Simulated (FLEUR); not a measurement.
## K2Se: 7 runs along one coordinate

System: K2Se (3 atoms in the cell).
Method: Kohn-Sham DFT of a periodic cell, PBEsol, all-electron, no spin polarisation (FLEUR MaX-R8.1 (later development tree)).

The 7 runs differ only in the geometry, by an even scaling of the cell at fixed fractional positions. The structure derives from an entry of the Crystallography Open Database.

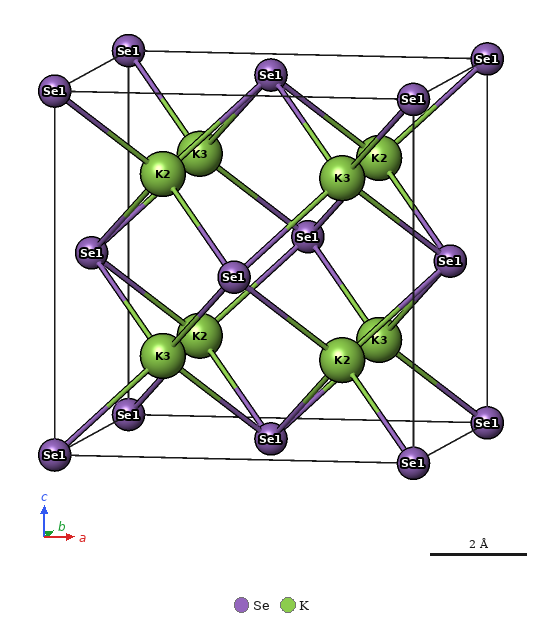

Figure 1. The structure of run 4 (ball-and-stick view of the cell 4 times as large as that of the calculation, set on its symmetry axes, seen slightly off an axis; atoms are numbered from 1 in the order of the input). An atom can appear more than once, as a periodic image.

## Input of run 4
```
<?xml version="1.0" encoding="UTF-8" standalone="no"?>
<fleurInput fleurInputVersion="0.39">
   <comment>
      K2Se                                                                                                
   </comment>
   <calculationSetup>
      <cutoffs Kmax="4.1" Gmax="12.7" GmaxXC="12.7" numbands="0"/>
      <scfLoop itmax="60" minDistance="0.00001" maxIterBroyd="15" imix="Anderson" alpha="0.05" precondParam="0.0" spinf="2.0" sdNocoIR="T"/>
      <coreElectrons ctail="T" frcor="F" kcrel="0" coretail_lmax="0"/>
      <xcFunctional name="PBEs" relativisticCorrections="F"/>
      <magnetism jspins="1"/>
      <soc l_soc="F" theta="0.0" phi="0.0" spav="F"/>
      <expertModes spex="0" secvar="F"/>
      <geometryOptimization l_f="F" forcealpha="1.0" forcemix="BFGS" epsdisp="0.00001" epsforce="0.00001"/>
      <ldaU l_linMix="F" mixParam="0.05" spinf="1.0"/>
   </calculationSetup>
   <cell>
      <bzIntegration valenceElectrons="34.0" mode="hist" fermiSmearingEnergy="0.00183747">
         <kPointListSelection listName="default-1"/>
         <!-- k-points included here -->
         <xi:include xmlns:xi="http://www.w3.org/2001/XInclude" href="kpts.xml"> </xi:include>
      </bzIntegration>
      <!-- symmetry operations included here -->
      <xi:include xmlns:xi="http://www.w3.org/2001/XInclude" href="sym.xml"> </xi:include>
      <bulkLattice scale="1.0">
         <bravaisMatrix>
            <row-1>    0.0000000000000000     7.2527688662148000     7.2527688662148000</row-1>
            <row-2>    7.2527688662148000     0.0000000000000000     7.2527688662148000</row-2>
            <row-3>    7.2527688662148000     7.2527688662148000     0.0000000000000000</row-3>
         </bravaisMatrix>
      </bulkLattice>
   </cell>
   <atomSpecies>
      <species name="Selenium (Se)" element="Se" atomicNumber="34">
         <mtSphere radius="2.66" gridPoints="879" logIncrement="0.014"/>
         <atomicCutoffs lmax="10" lnonsphr="10"/>
         <electronConfig flipSpins="F">
            <coreConfig>(1s1/2) (2s1/2) (2p1/2) (2p3/2) (3s1/2) (3p1/2) (3p3/2)</coreConfig>
            <valenceConfig>(3d3/2) (3d5/2) (4s1/2) (4p1/2) (4p3/2)</valenceConfig>
            <stateOccupation state="(4p1/2)" spinUp="0.666667" spinDown="0.666667"/>
            <stateOccupation state="(4p3/2)" spinUp="1.333333" spinDown="1.333333"/>
         </electronConfig>
         <energyParameters s="4" p="4" d="4" f="4"/>
         <lo type="SCLO" l="2" n="3" eDeriv="0"/>
         <lo type="SCLO" l="0" n="4" eDeriv="2"/>
         <lo type="SCLO" l="1" n="4" eDeriv="2"/>
         <lo type="SCLO" l="3" n="4" eDeriv="2"/>
      </species>
      <species name="Potassium (K)" element="K" atomicNumber="19">
         <mtSphere radius="2.66" gridPoints="879" logIncrement="0.014"/>
         <atomicCutoffs lmax="10" lnonsphr="10"/>
         <electronConfig flipSpins="F">
            <coreConfig>(1s1/2) (2s1/2) (2p1/2) (2p3/2)</coreConfig>
            <valenceConfig>(3s1/2) (3p1/2) (3p3/2) (4s1/2)</valenceConfig>
            <stateOccupation state="(4s1/2)" spinUp="0.500000" spinDown="0.500000"/>
         </electronConfig>
         <energyParameters s="4" p="3" d="3" f="4"/>
         <lo type="SCLO" l="0" n="3" eDeriv="0"/>
         <lo type="HELO" l="1" n="4" eDeriv="0"/>
         <lo type="HELO" l="1" n="4" eDeriv="1"/>
         <lo type="SCLO" l="2" n="3" eDeriv="2"/>
         <lo type="SCLO" l="3" n="4" eDeriv="2"/>
      </species>
   </atomSpecies>
   <atomGroups>
      <atomGroup species="Selenium (Se)">
         <relPos label="                   1">.0000000000 .0000000000 .0000000000</relPos>
         <force calculate="T" relaxXYZ="TTT"/>
      </atomGroup>
      <atomGroup species="Potassium (K)">
         <relPos label="                   2">-1.000/4.000 -1.000/4.000 -1.000/4.000</relPos>
         <relPos label="                   3">1.000/4.000 1.000/4.000 1.000/4.000</relPos>
         <force calculate="T" relaxXYZ="TTT"/>
      </atomGroup>
   </atomGroups>
   <output dos="F" band="F" slice="F">
      <checks vchk="F" cdinf="F"/>
      <bandDOS minEnergy="-.5*Htr" maxEnergy="0.5*Htr" sigma="0.015" storeEVData="T"/>
      <vacuumDOS vacdos="F" integ="F" star="F" nstars="0" locx1="0.0" locy1="0.0" locx2="0.0" locy2="0.0" nstm="0" tworkf="0.0"/>
      <unfoldingBand unfoldBand="F" supercellX="1" supercellY="1" supercellZ="1"/>
      <plotting iplot="0" polar="F">
         <plot TwoD="T" vec1="  1.0  0.0  0.0" vec2="  0.0  1.0  0.0" vec3="  0.0  0.0  1.0" zero="  0.0  0.0  0.0" file="plot"/>
      </plotting>
      <chargeDensitySlicing numkpt="0" minEigenval="0.0" maxEigenval="0.0" nnne="0" pallst="F"/>
      <specialOutput eonly="F"/>
      <moessbauerParams electricFieldGradient="T" isomerShift="T" coreHyperfine="T" valenceHyperfine="T"/>
      <magneticCircularDichroism mcd="F" energyLo="-10.0" energyUp="0.0"/>
   </output>
  <!-- We include the file relax.xml here to enable relaxations (see documentation) -->
  <xi:include xmlns:xi="http://www.w3.org/2001/XInclude" href="relax.xml"> <xi:fallback/> </xi:include>
</fleurInput>
```

Command:
```bash
inpgen -f crystal.txt -profile fastHighL; mpirun -n 4 fleur_MPI -pe_per_kpt 1
```

Lattice vectors (Å) and fractional positions of run 4:
```
   0.000000    3.838000    3.838000
   3.838000    0.000000    3.838000
   3.838000    3.838000    0.000000
Se  0.000000  0.000000  0.000000
K   0.750000  0.750000  0.750000
K   0.250000  0.250000  0.250000
```

Run 3 has the same physical settings and fractional positions; its lattice vectors (Å) are:
```
   0.000000    3.812241    3.812241
   3.812241    0.000000    3.812241
   3.812241    3.812241    0.000000
```

## Results, with one run withheld

```tsv
run	volume per atom (Å³)	free energy per atom, from the lowest run given (meV)	gap on the mesh (eV)
1	35.428	2.24	2.19
2	36.182	0.00	2.14
3	36.936	?	?
4	37.690	0.80	2.06
5	38.444	3.49	2.02
6	39.197	7.48	1.98
7	39.951	12.64	1.94
```

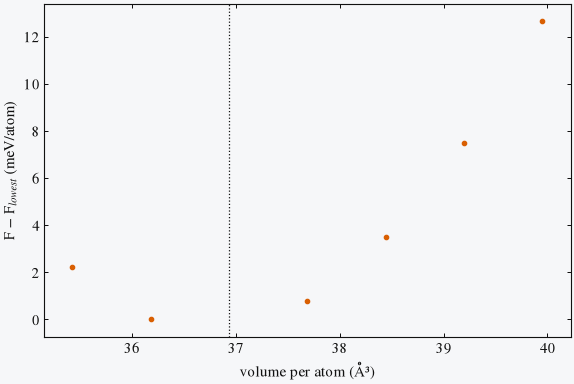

Figure 2. Free energy per atom of the runs given; the dotted line marks run 3.

Estimate the energy of run 3 from the others.

A cubic polynomial in V^(−2/3) (the Birch–Murnaghan form), fitted to the 6 runs given, misses them by under 0.01 meV per atom. With x = V^(−2/3) − 0.08885 Å⁻², it reads F = 0.98976 − 1785.9 x + 5.4232e+05 x² + 1.345e+06 x³ (meV per atom). At run 3 it gives −0.42 meV per atom, and the run itself gives −0.42. The fit has its minimum at 36.739 Å³ per atom, where V d²F/dV² gives 17.4 GPa: the bulk modulus at this level, since symmetry fixes the shape and the positions. The gap on the mesh goes, without turning, from 2.19 eV in run 1 to 1.94 eV in run 7; run 3 has 2.10 eV. These are gaps of this functional on this mesh, which can miss the band edges; they aren't the measured gap.

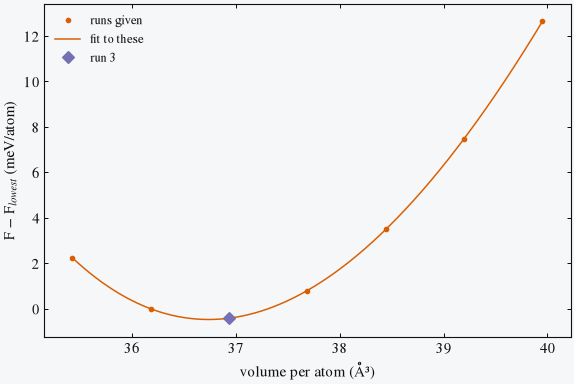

Figure 3. The fit and the withheld run.

## Output (run 3)
```
Welcome to FLEUR        (www.flapw.de)
      MaX-Release 8.1          (www.max-centre.eu)

 ========== k-point set info ==========
 Selected k-point list: default-1
 k-point list type: mesh
 6 x 6 x 6
 Number of k points: 16

 ------------Calculation Setup---------------------------
 Number of MPI-tasks      :            4
 Number of PE/node        :            4
 Number of OMP-threads    :            1
 Using exactly            1  PE per kpt
 Using exactly            1  PE per kpt
 Using exactly            1  PE per kpt
 k-points in parallel     :            4
 pe's per k-point         :            1
 No of k-point loops      :            4
 Using exactly            1  PE per kpt
 Eigenvalue solver        :       lapack
 Number of basis functions:          998
 Approximate size of matrices (H+S) per k-point:         0.015 GB
 --------------------------------------------------------

 Iteration:     1   Distance:       4.53168330 me/bohr^3

 Iteration:     2   Distance:       3.96246319 me/bohr^3

 Iteration:     3   Distance:       1.84337149 me/bohr^3

 Iteration:     4   Distance:       1.37597938 me/bohr^3

 Iteration:     5   Distance:       1.48309632 me/bohr^3

 Iteration:     6   Distance:       0.18447440 me/bohr^3

 Iteration:     7   Distance:       0.15333698 me/bohr^3

 Iteration:     8   Distance:       0.02279493 me/bohr^3

 Iteration:     9   Distance:       0.02625916 me/bohr^3

 Iteration:    10   Distance:       0.00380392 me/bohr^3

 Iteration:    11   Distance:       0.00270024 me/bohr^3

 Iteration:    12   Distance:       0.00042605 me/bohr^3

 Iteration:    13   Distance:       0.00015196 me/bohr^3

 Iteration:    14   Distance:       0.00013995 me/bohr^3

 Iteration:    15   Distance:       0.00001921 me/bohr^3

 Iteration:    16   Distance:       0.00001728 me/bohr^3

 Iteration:    17   Distance:       0.00000945 me/bohr^3

 ********************************************************************
 Run finished successfully
 Stop message:
   all done
 ********************************************************************
```

Wall-clock times with 3 atoms in the input: PBEsol single point, 27 s; PBEsol equation of state (6 runs), 26 to 31 s each. They ran on 4 MPI ranks of Intel Xeon 6975P-C (Granite Rapids). The times give a sense of scale, and aren't a controlled comparison. The hosts were shared with other jobs.
